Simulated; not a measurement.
The calculation's input:

```
crystal:
  lattice:
    - [4.2223527961, 0.0, 0.031667646]
    - [0.0, 4.2223527961, 0.0]
    - [0.031667646, 0.0, 4.2223527961]
  atoms:
    - { symbol: Cu, position: [0.25, 0.25, 0.25] }
    - { symbol: Cu, position: [0.25, 0.75, 0.75] }
    - { symbol: Cu, position: [0.75, 0.75, 0.25] }
    - { symbol: Cu, position: [0.75, 0.25, 0.75] }
    - { symbol: O, position: [0.0, 0.0, 0.0] }
    - { symbol: O, position: [0.5, 0.5, 0.5] }
basis:
  ecutwfc: 420
kpoints:
  mp_grid: { grid: [8, 8, 8] }
hamiltonian:
  xc: pbesol
scf:
  occupations: { method: gaussian, width: 0.05 }
output:
  forces: true
  stress: true
  eigenvalues: true
  write_density: true
  write_potential: true
  elf: true
  volumetric_format: npy
```

Run with:

```sh
dft run input.yaml --threads 1 --pin off --max-ram 2560MiB --backend cpu --events-out ev --progress --plain --runs-dir out
```

Below, planes, directions and counts refer to the conventional cell (a = 5.93 Å, b = 6.02 Å, c = 4.22 Å, α = 90.00°, β = 90.00°, γ = 90.00°).

Space group Cmme; changed on purpose from its base cell (strain +0.0150 x Voigt [0, 0, 0, 0, 1, 0], atoms carried along); computed without spin polarisation.

These are results of DFT PBEsol, scalar-relativistic, plane waves, PAW, not measurements.

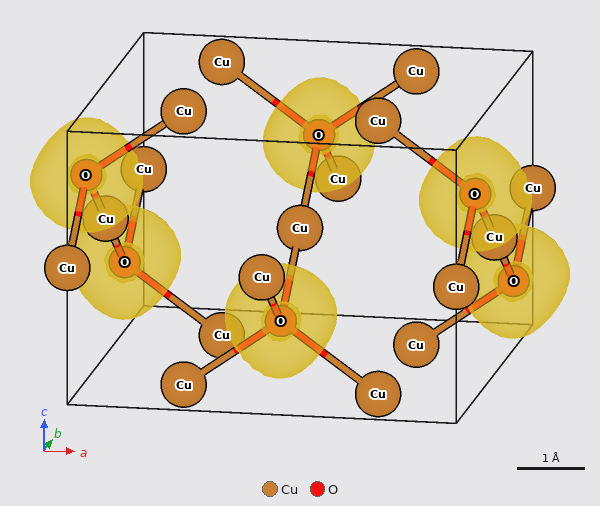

Cu$_{2}$O. Isosurface of the ELF at 0.6 (yellow), seen slightly off an axis. Core shells and regions of very low density are left out. Sticks mark near contacts.

Identify the bonds, lone pairs and shells in this picture.

The ELF exceeds this value in four regions wrapped around O (the valence shell of each), counted in one cell of 12 atoms. Regions shared between cells count once. Profiles from the grid: Cu–O (1.82 Å): the ELF peaks at about 0.85 in the valence shell of O, 0.6 Å from its nucleus, and is about 0.25 at the midpoint (no localised pair shows between them).

Run time: the PBEsol single point behind this (6 atoms in its input) took 28 s on one thread of virtual AMD Turin (Zen 5), with a peak memory of 0.58 GiB. The host was shared, so the time is rough. The program was a development build.
